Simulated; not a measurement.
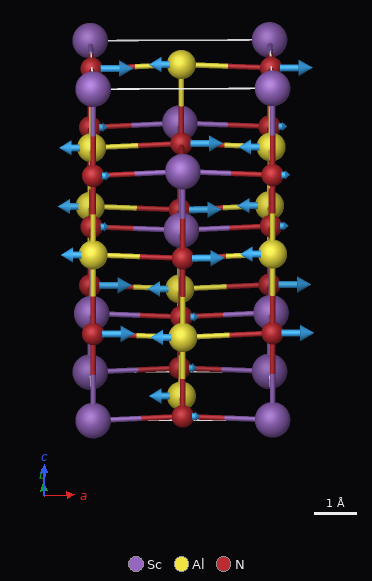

The lowest optical mode of crystalline ScAlN2, space group I4₁/amd (No. 141), at the zone centre. The blue arrows give the relative displacements of the atoms. Style: ball-and-stick. Shown: the conventional cell (2 times the calculation's cell), from a free direction. Lengths and directions refer to the drawn axes.

All numbers below come from an electronic-structure code, DFT PBEsol, scalar-relativistic, plane waves, PAW.

The input:
```yaml
crystal:
  lattice:
    - [-2.1748475949, 2.1748475949, 4.1732326356]
    - [2.1748475949, -2.1748475949, 4.1732326356]
    - [2.1748475949, 2.1748475949, -4.1732326356]
  atoms:
    - { symbol: Sc, position: [0.75, 0.25, 0.5] }
    - { symbol: Sc, position: [0.0, 0.0, 0.0] }
    - { symbol: Al, position: [0.25, 0.75, 0.5] }
    - { symbol: Al, position: [0.5, 0.5, 0.0] }
    - { symbol: "N", position: [0.4885064509, 0.9885064509, 0.5] }
    - { symbol: "N", position: [0.2614935491, 0.2614935491, 0.0] }
    - { symbol: "N", position: [0.0114935491, 0.5114935491, 0.5] }
    - { symbol: "N", position: [0.7385064509, 0.7385064509, 0.0] }
basis:
  ecutwfc: 420
kpoints:
  mp_grid: { grid: [10, 10, 10] }
hamiltonian:
  xc: pbesol
scf:
  occupations: { method: gaussian, width: 0.05 }
output:
  eigenvalues: true
phonons:
  method: fd
  supercell: [1, 1, 1]
  amplitude: 0.02
  eigenvectors: true
  dielectric: false
```

Command:
```bash
dft run input.yaml --threads 2 --pin off --max-ram 5120MiB --backend cpu --events-out ev --progress --plain --runs-dir out
```

Frequencies are those without the non-analytic (LO–TO) term.

Q: Is this crystal at a minimum with respect to the drawn distortion?

A: Yes: this softest mode has a real frequency, and so have all others here. That speaks for this wave vector alone: the rest of the zone isn't judged here. This is the E_u mode (doubly degenerate; one member of the set is drawn) at 163 cm⁻¹, the lowest optical level, infrared-active by symmetry. The Sc atoms hardly move; the kinetic energy is shared as N 58 %, Al 42 %.

The PBEsol phonon run behind this took 2 min on 2 threads of Intel Xeon Platinum 8488C (Sapphire Rapids), with a peak memory of 0.91 GiB. The host was shared, and the program was a development build.
